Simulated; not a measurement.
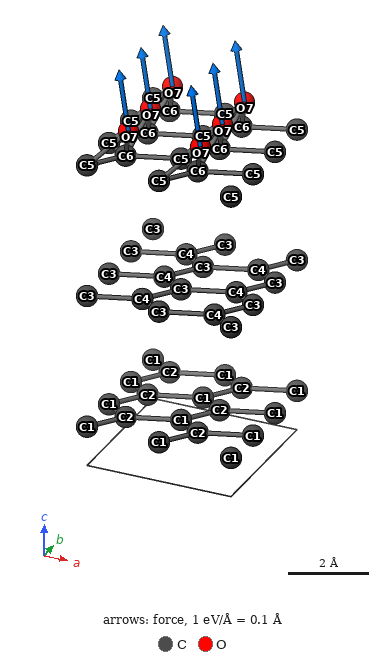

Starting geometry of a slab of composition C₆O (cut from the P6_3/mmc phase) with the computed forces as blue arrows. A ball-and-stick model of the 2 × 3 repeat of the cell, outlined in the plane, without the vacuum, seen slightly off an axis.

Case: O over the place (2/4, 1/4) of the surface cell, its height relaxed. The slab is the (0 0 1) face of C with O on it. 6 atoms are held fixed.

Method: DFT PBE+D3(BJ), scalar-relativistic, plane waves, PAW. (plane-wave cutoff 420 eV; k-point mesh 12 × 12 × 1; occupations gaussian; smearing width 0.1 eV; no spin polarisation; dipole correction; atoms relaxed in a fixed cell; force threshold 0.02 eV/Å; at most 25 steps)

> What follows when this structure is relaxed?

It isn't relaxed: the largest force vector, on O7, is 16.05 eV/Å. The atoms end up moving mostly along the starting forces (cosine between the two patterns 0.99). After 5 geometry steps the energy has fallen by 3.338 eV per cell of the calculation. Largest force component left free by the constraints: 16 eV/Å at the start, 0.011 eV/Å at the end. The atom that moves furthest is O7 (0.50 Å along the normal (+c)). C stays in place. The lattice vectors keep their values. Among the contacts that change: C5–O7 1.422 → 1.796 Å, C6–O7 1.590 → 1.932 Å. Bond angles that change, for instance: C6–C5–O7 138.6° → 126.5°, C6–C5–O7 68.0° → 72.7°.

Limits of the set-up: the periodic images lie only 2.5 Å apart, so the values are limited by the cell's size.

Time and hardware: the PBE+D3(BJ) relaxation behind this (7 atoms in its input) took 1.8 min (wall time) on one thread of AMD EPYC 7R43 (Zen 3), with a peak memory of 0.45 GiB. Launch command: `dft run input.yaml --threads 1 --pin off --max-ram 2560MiB --backend cpu --events-out ev --progress --plain --runs-dir out`. The host was shared, so the time is rough. The program was a development build.
